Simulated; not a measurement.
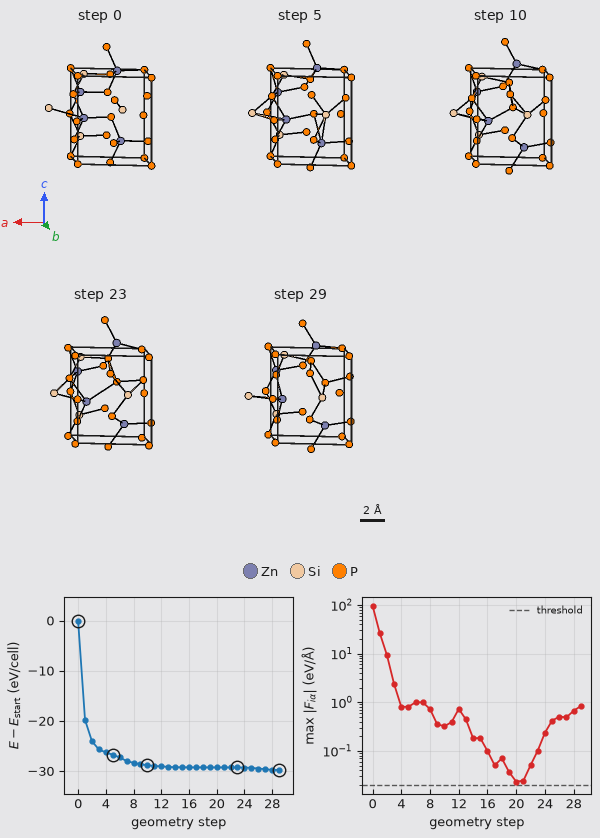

Frames of a relaxation of a defect cell of composition Zn4Si3P8 (cell charge +4) (started half-way along a vacancy jump, in the symmetry of that start), marked on the history of the run. A ball-and-stick model of the cell of the calculation (origin shifted), seen from a free direction.

Computed with an electronic-structure code, DFT PBEsol, scalar-relativistic, plane waves, PAW. Set-up: plane-wave cutoff 420 eV; k-point mesh 4 × 4 × 4; occupations gaussian; smearing width 0.05 eV; no spin polarisation; atoms relaxed in a fixed cell; force threshold 0.02 eV/Å; at most 60 steps.

Question: What happens along the run?

Answer: The run was cut off at its time limit before the relaxation converged, so the last structure is only a point on the way. The largest move is that of a P atom, 1.87 Å along [−2 1 2]. Largest moves by element: P 1.87 Å, Si 0.89 Å, Zn 0.60 Å. The lattice vectors keep their values. Some distances before and after: P–Zn 2.345 → 3.971 Å, P–P 3.685 → 2.168 Å, P–P 3.685 → 2.240 Å, P–Zn 2.345 → 3.641 Å. New near contacts form: P–P (3.68 → 2.17 Å), P–P (3.68 → 2.24 Å), P–P (3.68 → 2.25 Å), P–Si (2.94 → 2.18 Å). Near contacts open: P–Zn (2.35 → 3.56 Å), P–Zn (2.35 → 3.64 Å), P–Zn (2.35 → 3.97 Å). Bond angles that change, for instance: Zn–P–Zn 105.7° → 77.7°, Zn–P–Si 127.1° → 106.0°, P–Zn–P 112.3° → 133.1°. The energy falls by 29.762 eV per cell of the calculation in 29 geometry steps. Largest force component: 97 eV/Å at the start, 0.84 eV/Å at the end. Cost: 13 min on 4 threads of Arm Neoverse V2 (shared host), peak memory 1.2 GiB. From step 0 to 5: a P atom moves most (0.58 Å), energy −26.739 eV per cell of the calculation. From step 5 to 10: a P atom moves most (0.65 Å), energy −2.077 eV per cell of the calculation. From step 10 to 23: a P atom moves most (0.52 Å), energy −0.452 eV per cell of the calculation. From step 23 to 29: a P atom moves most (0.74 Å), energy −0.493 eV per cell of the calculation.

| step | E − E(0), meV/atom | largest force component, eV/Å |
| --- | --- | --- |
| 0 | 0.00 | 96.7037 |
| 1 | -1319.30 | 26.5229 |
| 2 | -1602.37 | 9.3266 |
| 3 | -1712.28 | 2.3550 |
| 4 | -1750.83 | 0.8036 |
| 5 | -1782.61 | 0.8100 |
| 6 | -1817.93 | 0.9988 |
| 7 | -1865.51 | 0.9949 |
| 8 | -1890.44 | 0.7239 |
| 9 | -1909.28 | 0.3522 |
| 10 | -1921.09 | 0.3217 |
| 11 | -1932.43 | 0.3895 |
| 12 | -1936.09 | 0.7283 |
| 13 | -1944.15 | 0.4430 |
| 14 | -1947.94 | 0.1822 |
| 15 | -1949.02 | 0.1832 |
| 16 | -1949.88 | 0.0996 |
| 17 | -1950.21 | 0.0505 |
| 18 | -1950.40 | 0.0702 |
| 19 | -1950.59 | 0.0369 |
| 20 | -1950.67 | 0.0233 |
| 21 | -1950.71 | 0.0244 |
| 22 | -1950.86 | 0.0507 |
| 23 | -1951.22 | 0.1012 |
| 24 | -1952.35 | 0.2358 |
| 25 | -1956.24 | 0.4204 |
| 26 | -1965.69 | 0.5030 |
| 27 | -1973.22 | 0.4918 |
| 28 | -1984.03 | 0.6677 |
| 29 | -1984.11 | 0.8352 |

Limits of the set-up: the periodic images lie only 6.5 Å apart, so the values are limited by the cell's size; the cell is charged, on a uniform background, and energies carry no finite-size correction.
